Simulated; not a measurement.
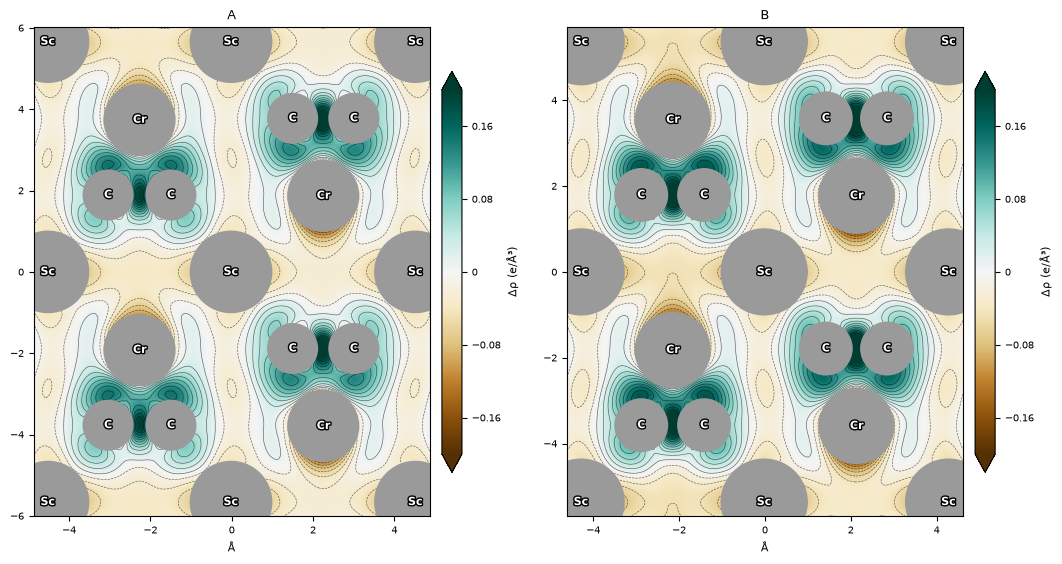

ScCrC2: deformation density on the (100) plane of the conventional cell at two volumes, with the same fractional coordinates and one colour scale. Grey discs cover the cores.

Space group Pmmn; computed without spin polarisation. The cell comes from a database of computed structures, not from a measurement.

The calculation used DFT PBE, scalar-relativistic, plane waves, PAW.

How do the two volumes compare, and how does the bonding charge respond?

Answer. A is the larger cell: B has 85 % of the volume of A.
The pressure is −1 GPa in A and 51 GPa in B.
The rearranged charge is 0.22 e an atom in A and 0.23 e in B.
The scaled cell isn't relaxed: forces reach 2.2 eV/Å.

Run times: 94 s (base cell) and 91 s (scaled cell), on 4 threads of Arm Neoverse N1 (shared host).
